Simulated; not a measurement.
Given this structure:

```yaml
crystal:
  lattice:
    - [2.62919, 0.00000, 0.00000]
    - [-1.31460, 2.27695, 0.00000]
    - [0.00000, 0.00000, 6.82773]
  atoms:
    - { symbol: B, position: [0.33333, 0.66667, 0.25000] }
    - { symbol: B, position: [0.66667, 0.33333, 0.75000] }
    - { symbol: N, position: [0.33333, 0.66667, 0.75000] }
    - { symbol: N, position: [0.66667, 0.33333, 0.25000] }
```

Interpret the file: composition, symmetry and coordination.

The structure is one of BN. The structure has P6_3/mmc (No. 194) symmetry and a primitive hexagonal lattice. Content of the cell: 2 B, 2 N (Z = 2). Each B atom is coordinated by three N in a trigonal planar arrangement at 1.52 Å. The neighbours of N are three B in a trigonal planar arrangement at 1.52 Å. The contacts within bonding distance build BN layers parallel to (001).

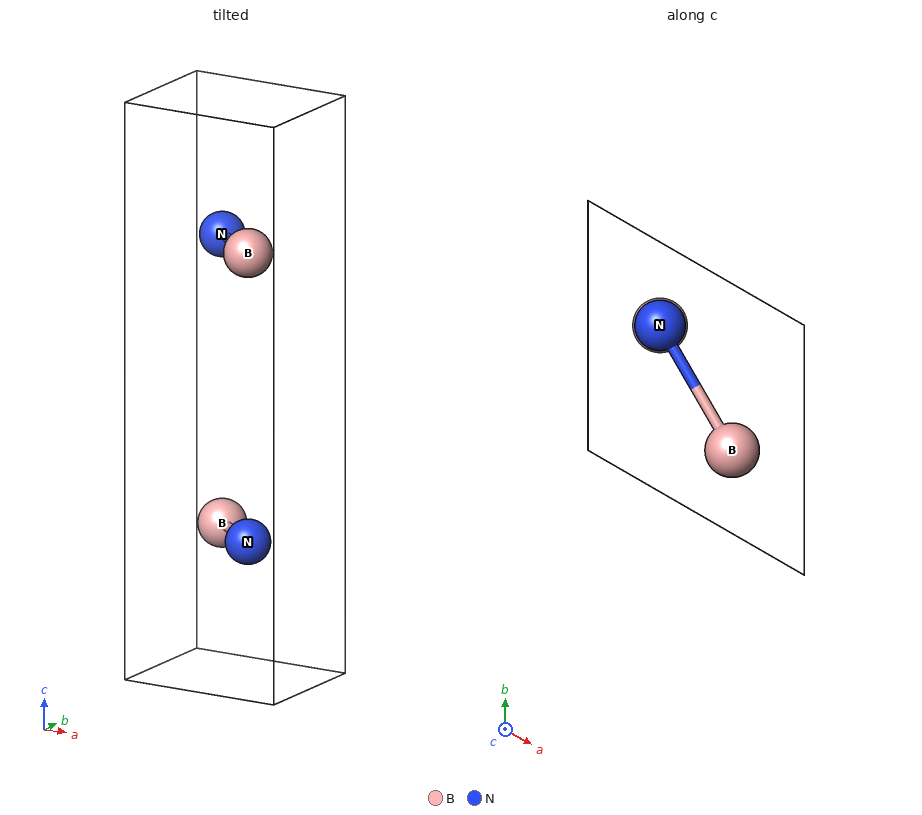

This ball-and-stick model is shown slightly off an axis and along the c axis. The box is the conventional unit cell; atoms on or close to its faces, edges and corners are drawn wherever they repeat.

It goes back to a structure as deposited in the Crystallography Open Database. The cell was then strained or its atoms displaced on purpose. It went into a calculation with the program.

At this level of theory the cell isn't at rest (stretched, at -27 GPa), so its distances can differ from those at equilibrium, the more so the softer the solid.

The PBEsol single point behind this (4 atoms in its input) took 1.2 s on one thread (processor not recorded). The command was `dft run input.yaml --threads 1 --pin off --max-ram 1228MiB --backend cpu --events-out ev --progress --plain --runs-dir out`. The program was a development build.
